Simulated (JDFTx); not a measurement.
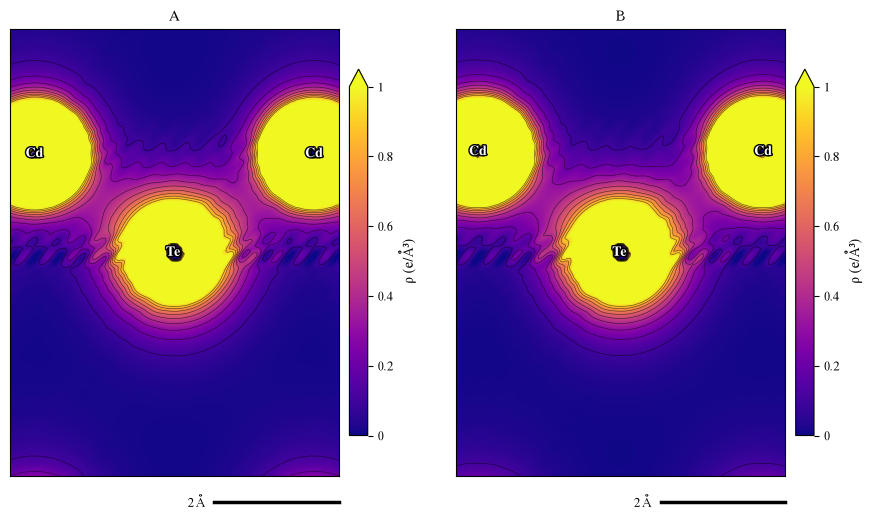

CdTe. The valence pseudo-density of two cells that differ in size, on the (101̄) plane of each (indices in the axes of the calculation cell), at one length scale and on one colour scale: B has 34.2 Å³ an atom and A 32.3.

Space group F-43m.

Theory: JDFTx, Kohn-Sham DFT of a periodic cell, PBEsol, PseudoDojo-SR-PBEsol-0.4.1-standard.

The larger cell:

```cif
data_structure
_symmetry_space_group_name_H-M 'P 1'
_symmetry_Int_Tables_number 1
_cell_length_a 4.5922
_cell_length_b 4.5922
_cell_length_c 4.5922
_cell_angle_alpha 60.000
_cell_angle_beta 60.000
_cell_angle_gamma 60.000
_cell_volume 68.48
loop_
_atom_site_label
_atom_site_type_symbol
_atom_site_fract_x
_atom_site_fract_y
_atom_site_fract_z
_atom_site_occupancy
Te1 Te 0.75000 0.75000 0.75000 1
Cd1 Cd 0.00000 0.00000 0.00000 1
```

The smaller cell: a = 4.502 Å, b = 4.502 Å, c = 4.502 Å, α = 60.00°, β = 60.00°, γ = 60.00°.

**What changes from the larger cell to the smaller?**

From the larger cell to the smaller, the shortest Cd–Te contact goes from 2.81 to 2.76 Å, and the density at its midpoint from 0.35 to 0.38 e/Å³; the pressure goes from −0.1 to 2.8 GPa; the Kohn–Sham gap goes from 0.64 eV to 0.82 eV.

Timing: two timed runs behind this (PBEsol equation of state; inputs of 2 atoms) took 2.8 min of wall time each, on one thread of Arm Neoverse V2. Launch command: `jdftx -c 1 -i CdTe.in -o CdTe.out`. The hosts were shared with other jobs.
